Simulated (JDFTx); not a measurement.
## Band-structure run of TiSe2

TiSe2 (P-3m1, 3 atoms in the cell), computed with Kohn-Sham DFT of a periodic cell, LDA, PseudoDojo-SR-LDA-0.4.1-standard, no spin polarisation (JDFTx 1.7.0 (patched build)).

The structure derives from an entry of the Crystallography Open Database.

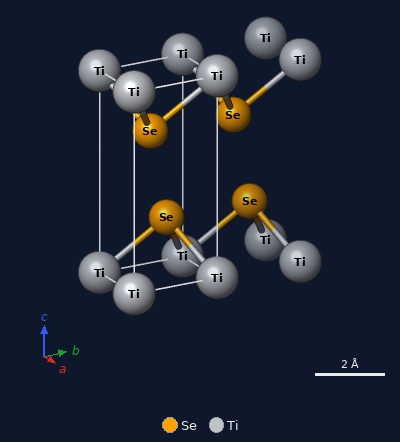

The structure as given in the input (ball-and-stick view of the cell of the calculation, repeated 1 × 2 × 1, seen slightly off an axis).

## Input file
```
lattice \
    3.5360000000    -1.7680000000     0.0000000000 \
    0.0000000000     3.0622658278     0.0000000000 \
    0.0000000000     0.0000000000     6.0040000000
latt-scale 1.889726124626 1.889726124626 1.889726124626
coords-type Lattice
ion Se     0.6666666667     0.3333333333     0.7448000000 1
ion Se     0.3333333333     0.6666666667     0.2552000000 1
ion Ti     0.0000000000     0.0000000000     0.0000000000 1

ion-species pseudo/Se.upf
ion-species pseudo/Ti.upf
elec-cutoff 43 344
elec-ex-corr lda-PW
elec-smearing Fermi 0.0018374661
elec-n-bands 30
electronic-minimize nIterations 30 energyDiffThreshold 1e-06
davidson-band-ratio 1.3
forces-output-coords Cartesian
include path.kpoints
symmetries none
fix-electron-density run.$VAR

dump-name bands.$VAR
dump End Ecomponents EigStats BandEigs Kpoints Forces
```

## File path.kpoints
```
kpoint +0.0000000000 +0.0000000000 +0.0000000000 0.020000000000
kpoint +0.0833333333 +0.0000000000 +0.0000000000 0.020000000000
kpoint +0.1666666667 +0.0000000000 +0.0000000000 0.020000000000
kpoint +0.2500000000 +0.0000000000 +0.0000000000 0.020000000000
kpoint +0.3333333333 +0.0000000000 +0.0000000000 0.020000000000
kpoint +0.4166666667 +0.0000000000 +0.0000000000 0.020000000000
kpoint +0.5000000000 +0.0000000000 +0.0000000000 0.020000000000
kpoint +0.4444444444 +0.1111111111 +0.0000000000 0.020000000000
kpoint +0.3888888889 +0.2222222222 +0.0000000000 0.020000000000
kpoint +0.3333333333 +0.3333333333 +0.0000000000 0.020000000000
kpoint +0.2916666667 +0.2916666667 +0.0000000000 0.020000000000
kpoint +0.2500000000 +0.2500000000 +0.0000000000 0.020000000000
kpoint +0.2083333333 +0.2083333333 +0.0000000000 0.020000000000
kpoint +0.1666666667 +0.1666666667 +0.0000000000 0.020000000000
kpoint +0.1250000000 +0.1250000000 +0.0000000000 0.020000000000
kpoint +0.0833333333 +0.0833333333 +0.0000000000 0.020000000000
kpoint +0.0416666667 +0.0416666667 +0.0000000000 0.020000000000
kpoint +0.0000000000 +0.0000000000 +0.0000000000 0.020000000000
kpoint +0.0000000000 +0.0000000000 +0.1666666667 0.020000000000
kpoint +0.0000000000 +0.0000000000 +0.3333333333 0.020000000000
kpoint +0.0000000000 +0.0000000000 +0.5000000000 0.020000000000
kpoint +0.0714285714 +0.0000000000 +0.5000000000 0.020000000000
kpoint +0.1428571429 +0.0000000000 +0.5000000000 0.020000000000
kpoint +0.2142857143 +0.0000000000 +0.5000000000 0.020000000000
kpoint +0.2857142857 +0.0000000000 +0.5000000000 0.020000000000
kpoint +0.3571428571 +0.0000000000 +0.5000000000 0.020000000000
kpoint +0.4285714286 +0.0000000000 +0.5000000000 0.020000000000
kpoint +0.5000000000 +0.0000000000 +0.5000000000 0.020000000000
kpoint +0.4583333333 +0.0833333333 +0.5000000000 0.020000000000
kpoint +0.4166666667 +0.1666666667 +0.5000000000 0.020000000000
kpoint +0.3750000000 +0.2500000000 +0.5000000000 0.020000000000
kpoint +0.3333333333 +0.3333333333 +0.5000000000 0.020000000000
kpoint +0.2962962963 +0.2962962963 +0.5000000000 0.020000000000
kpoint +0.2592592593 +0.2592592593 +0.5000000000 0.020000000000
kpoint +0.2222222222 +0.2222222222 +0.5000000000 0.020000000000
kpoint +0.1851851852 +0.1851851852 +0.5000000000 0.020000000000
kpoint +0.1481481481 +0.1481481481 +0.5000000000 0.020000000000
kpoint +0.1111111111 +0.1111111111 +0.5000000000 0.020000000000
kpoint +0.0740740741 +0.0740740741 +0.5000000000 0.020000000000
kpoint +0.0370370370 +0.0370370370 +0.5000000000 0.020000000000
kpoint +0.0000000000 +0.0000000000 +0.5000000000 0.020000000000
kpoint +0.5000000000 +0.0000000000 +0.5000000000 0.020000000000
kpoint +0.5000000000 +0.0000000000 +0.3750000000 0.020000000000
kpoint +0.5000000000 +0.0000000000 +0.2500000000 0.020000000000
kpoint +0.5000000000 +0.0000000000 +0.1250000000 0.020000000000
kpoint +0.5000000000 +0.0000000000 +0.0000000000 0.020000000000
kpoint +0.3333333333 +0.3333333333 +0.0000000000 0.020000000000
kpoint +0.3333333333 +0.3333333333 +0.1666666667 0.020000000000
kpoint +0.3333333333 +0.3333333333 +0.3333333333 0.020000000000
kpoint +0.3333333333 +0.3333333333 +0.5000000000 0.020000000000
```

Launched with:
```bash
jdftx -c 1 -i bands.in -o bands.out
```

## Output
```
*************** JDFTx 1.7.0 (patched build) ***************

Input parsed successfully to the following command list (including defaults):
[... the input with its defaults ...]

---------- Initializing the Grid ----------
R =
[      6.68207     -3.34104            0  ]
[            0      5.78684            0  ]
[            0            0      11.3459  ]
unit cell volume = 438.725
G =
[   0.940305   0.542885         -0  ]
[          0    1.08577          0  ]
[          0         -0   0.553784  ]
Minimum fftbox size, Smin = [  56  56  96  ]
Chosen fftbox size, S = [  56  56  96  ]

---------- Initializing tighter grid for wavefunction operations ----------
R =
[      6.68207     -3.34104            0  ]
[            0      5.78684            0  ]
[            0            0      11.3459  ]
unit cell volume = 438.725
G =
[   0.940305   0.542885         -0  ]
[          0    1.08577          0  ]
[          0         -0   0.553784  ]
Minimum fftbox size, Smin = [  40  40  68  ]
Chosen fftbox size, S = [  40  40  70  ]

---------- Exchange Correlation functional ----------
Initalized Slater LDA exchange.
Initalized Perdew-Wang LDA correlation.

---------- Setting up pseudopotentials ----------
Width of ionic core gaussian charges (only for fluid interactions / plotting) set to 0

Reading pseudopotential file 'pseudo/Se.upf':
  'Se' pseudopotential, 'SLA  PW   NOGX NOGC' functional
  Generated using ONCVPSP code by D. R. Hamann
  16 valence electrons, 3 orbitals, 6 projectors, 1001 radial grid points, with lMax = 2
    3D    l: 2   occupation: 10.0   eigenvalue: -1.961952
    4S    l: 0   occupation:  2.0   eigenvalue: -0.642496
    4P    l: 1   occupation:  4.0   eigenvalue: -0.244581
  Core radius for overlap checks: 1.82 bohrs.

Reading pseudopotential file 'pseudo/Ti.upf':
  'Ti' pseudopotential, 'SLA  PW   NOGX NOGC' functional
  Generated using ONCVPSP code by D. R. Hamann
  12 valence electrons, 4 orbitals, 6 projectors, 1001 radial grid points, with lMax = 2
    3S    l: 0   occupation:  2.0   eigenvalue: -2.288285
    3P    l: 1   occupation:  6.0   eigenvalue: -1.425511
    3D    l: 2   occupation:  2.0   eigenvalue: -0.164055
    4S    l: 0   occupation:  2.0   eigenvalue: -0.168820
  Core radius for overlap checks: 1.61 bohrs.

Initialized 2 species with 3 total atoms.

Folded 50 k-points by 1x1x1 to 50 k-points.

---------- Setting up k-points, bands, fillings ----------
No reducable k-points.
Computing the number of bands and number of electrons
Calculating initial fillings.
nElectrons:  44.000000   nBands: 30   nStates: 50

----- Setting up reduced wavefunction bases (one per k-point) -----
average nbasis = 5904.380 , ideal nbasis = 5908.661

---------- Setting up ewald sum ----------
Optimum gaussian width for ewald sums = 2.524182 bohr.
Real space sum over 1521 unit cells with max indices [  6  6  4  ]
Reciprocal space sum over 2057 terms with max indices [  5  5  8  ]

---------- Allocating electronic variables ----------
Reading n from file 'run.n' ... done
Initializing wave functions:  linear combination of atomic orbitals
Note: number of bands (30) exceeds available atomic orbitals (28)

----------- Band structure minimization -------------
Minimization will be done independently for each quantum number.

---- Minimization of quantum number:     0  [ +0.0000000 +0.0000000 +0.0000000 ]  0.040000000 ----
BandDavidson: Iter:   0  Eband: -0.482217944506888
BandDavidson: Iter:   1  Eband: -0.502406902631069  dEband: -2.018896e-02
BandDavidson: Iter:   2  Eband: -0.505552561419422  dEband: -3.145659e-03
BandDavidson: Iter:   3  Eband: -0.506765603866678  dEband: -1.213042e-03
[... 770 lines of inner loops ...]
BandDavidson: Iter:   9  Eband: -0.515968193291966  dEband: -1.913199e-06
BandDavidson: Iter:  10  Eband: -0.515969148228024  dEband: -9.549361e-07
BandDavidson: Converged (dEband<1.000000e-06)
	FillingsUpdate:  mu: +0.367233357  nElectrons: 44.000000
WARNING: these k-points are no uniform mesh, so that mu and the fillings of partly filled bands are only those of these points: take mu from the calculation that made the density or potential.

Dumping 'bands.eigStats' ...
	eMin: -1.734745 at state 19 ( [ +0.000000 +0.000000 +0.333333 ] spin 0 )
	HOMO: +0.367095 at state 24 ( [ +0.285714 +0.000000 +0.500000 ] spin 0 )
	mu  : +0.367233
	LUMO: +0.368979 at state 20 ( [ +0.000000 +0.000000 +0.500000 ] spin 0 )
	eMax: +0.704885 at state 18 ( [ +0.000000 +0.000000 +0.166667 ] spin 0 )
	HOMO-LUMO gap: +0.001884
	Optical gap  : +0.008555 at state 0 ( [ +0.000000 +0.000000 +0.000000 ] spin 0 )
Done!
```

## Results in brief

- outcome: converged
- space group (tolerance 0.01 Å): P-3m1 (164)
- electrons treated: 44
- Fermi energy of the self-consistent step: 9.775 eV
- gap on the band path: 0.00 eV
- hardware: 1 thread of Intel Xeon (Granite Rapids), 16 GiB of memory available, shared host
- wall time: 51 s
- peak memory: 0.22 GiB
